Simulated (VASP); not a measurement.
```yaml
crystal:
  lattice:
    - [4.70860, 0.00000, 0.00000]
    - [0.00000, 4.70860, 0.00000]
    - [0.00000, 0.00000, 4.70860]
  atoms:
    - { symbol: Ru, position: [0.12941, 0.12941, 0.12941] }
    - { symbol: Ru, position: [0.37059, 0.87059, 0.62941] }
    - { symbol: Ru, position: [0.62941, 0.37059, 0.87059] }
    - { symbol: Ru, position: [0.87059, 0.62941, 0.37059] }
    - { symbol: Si, position: [0.83758, 0.83758, 0.83758] }
    - { symbol: Si, position: [0.66242, 0.16242, 0.33758] }
    - { symbol: Si, position: [0.33758, 0.66242, 0.16242] }
    - { symbol: Si, position: [0.16242, 0.33758, 0.66242] }
```

Space group P2₁3; a cell that goes back to a database of computed crystals (as listed there, or changed since), not necessarily the ambient phase; computed pressure about 4 GPa in this cell.

Level of theory: Kohn-Sham DFT of a periodic cell, PBE, VASP PAW PBE potentials, recommended (VASP 6.6.1).

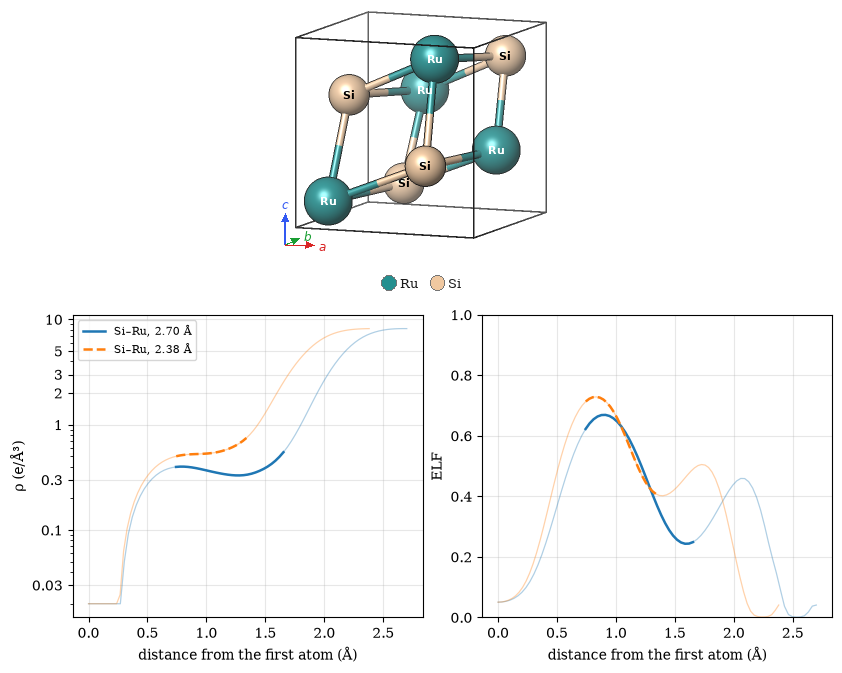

SiRu. Valence electron density and electron localisation function along straight lines between neighbouring atoms. Thin, pale parts lie inside the atomic spheres. The structure is drawn too.

In a PAW calculation such maps are meaningful between the atoms, not at the nuclei.

Question: What can be read from the curves?

Answer: Si–Ru (2.70 Å): ρ at the midpoint is about 0.34 e/Å³; the ELF peaks at about 0.65 in the valence shell of Si, 0.9 Å from its nucleus, and drops to about 0.25 between the two atoms.
Si–Ru (2.38 Å): ρ is about 0.59 e/Å³ halfway; the ELF peaks at about 0.75 in the valence shell of Si, 0.8 Å from its nucleus, and is about 0.50 at the midpoint.

Cost: the PBE single point behind this (8 atoms in its input) took 1.7 min of wall time on one MPI rank of Intel Xeon Platinum 8488C (Sapphire Rapids). Launch command: `mpirun -np 1 vasp_std > vasp.out`. The host was shared with other jobs.
